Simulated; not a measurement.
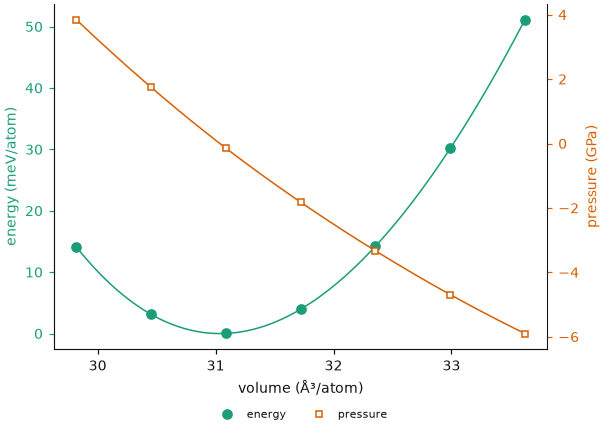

The plot gives the computed energy and pressure against volume for MoS₂, space group P-3m1 (No. 164).

Cell as given: a = 3.185 Å, b = 3.185 Å, c = 21.671 Å, α = 90.00°, β = 90.00°, γ = 120.00°; 6 atoms.

How it was computed, with an electronic-structure code: all-electron LAPW DFT, no spin polarisation; energies at scaled volumes of the given cell, shape and fractions fixed, counted from the fit's minimum, third-order Birch-Murnaghan fit. Level: PBEsol.

k mesh 10×10×2; occupations Fermi–Dirac; smearing width 0.05 eV; potentials all electron LAPW, scalar relativistic; program settings basis error eV/atom 0.001.

The numbers behind the figure:

```
volume (Å³/atom)  energy (meV/atom)  pressure (GPa)
           29.82              14.14            3.85
           30.45               3.14            1.75
           31.09               0.02           -0.14
           31.72               3.96           -1.82
           32.36              14.23           -3.33
           32.99              30.16           -4.69
           33.62              51.15           -5.90
```

Keep in mind: the atomic fractions, and in a volume scan the shape, are frozen while scaling, which makes layered, chain and framework solids too stiff.

Timing: a run of the PBEsol equation of state behind this (6 atoms in its input) took 2.6 min (wall time) on 4 threads of Intel Xeon Platinum 8375C (Ice Lake). The host was shared, so the time is rough. The program was a development build.
